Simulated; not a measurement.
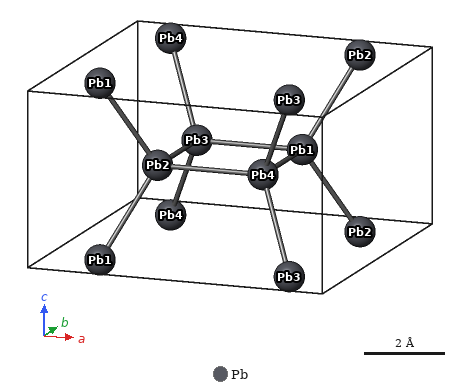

Reference structure: a symmetric starting cell of Pb (made from another compound by putting Pb in place of Si). The picture is a ball-and-stick view of the conventional cell (2 times the calculation's cell), seen slightly off an axis. Lengths and directions refer to the drawn axes.

Theory: DFT PBE, scalar-relativistic, plane waves, PAW. Settings: plane-wave cutoff 420 eV; k-point mesh 12 × 12 × 12; occupations gaussian; smearing width 0.1 eV; no spin polarisation.

The variant: All lengths are scaled by −3.6 % (volume −10.4 %), the atoms keeping their fractional coordinates. No relaxation follows. The starting cell wasn't computed here and needn't be at equilibrium, so the pressure needn't be due to the change alone.

### What is the effect?

The pressure is 21.4 GPa (not all of it need come from the change, since the unchanged cell can be under pressure at this level too). The principal stresses (compression positive) are 22.7 GPa along c and 20.8 GPa across it. The largest forces, 0.29 eV/Å, act on Pb1, Pb2, Pb3 and Pb4; on Pb3 it points along [−1 1 0]. Near-neighbour distances before and after: Pb–Pb 2.828 → 2.727 Å, Pb–Pb 2.786 → 2.686 Å. The space group stays I4/mmm (No. 139).

Drawn alike, the variant:

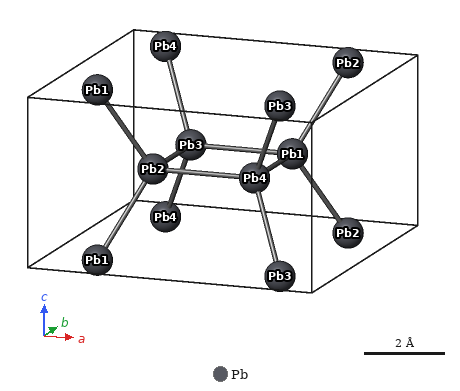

Timing: the PBE single point behind this (4 atoms in its input) took 20 s of wall time on one thread (processor not recorded). The program was a development build.
